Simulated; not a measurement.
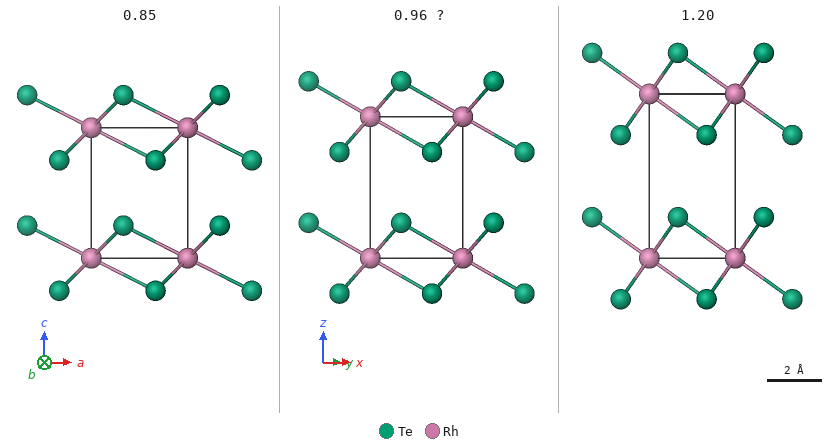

Energy scan for crystalline Te2Rh (P-3m1), in which the ratio of the cell's length along z to its lengths across, counted as 1 for the reference, is changed at fixed volume (a c/a path), with the atoms kept at their fractional coordinates. x, y and z are the Cartesian axes of the input. A ball-and-stick model of the cell of the calculation, seen along the b axis.

All numbers below come from an electronic-structure code, DFT LDA, scalar-relativistic, plane waves, PAW. Settings: plane-wave cutoff 420 eV; k-point mesh 15 × 15 × 10; occupations gaussian; smearing width 0.15 eV; no spin polarisation. Energies (free energies at the smearing named) are counted from the cell as listed in its source, which wasn't relaxed.

```csv
axial ratio over its reference value,ΔE (meV/atom)
0.85,66.9
0.92,17.8
0.96,?
1.00,0.0
1.10,21.7
1.20,74.9
```

Estimate the missing energy from the other rows, and compare with the calculation.

Answer. A straight line between the two neighbours gives 8.9 meV/atom. A cubic through the four nearest rows (0.85, 0.92, 1.00, 1.10) gives, with Lagrange weights, (−0.0853)(66.9) + (0.6111)(17.8) + (0.5133)(0.0) + (−0.0391)(21.7) = 4.3 meV/atom. The calculation gives 4.4 meV/atom, so the cubic is 0.1 meV/atom too low and the straight line 4.5 meV/atom too high, as the curve bends upwards here.

The whole profile:

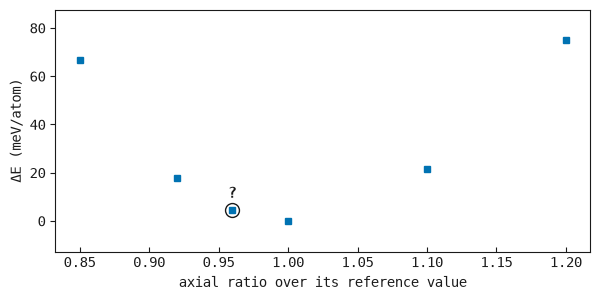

Cost: 6 of the runs behind this (LDA single point; inputs of 3 atoms) took 13 to 18 s of wall time each (median 14 s), on one thread (processor not recorded). The program was a development build.
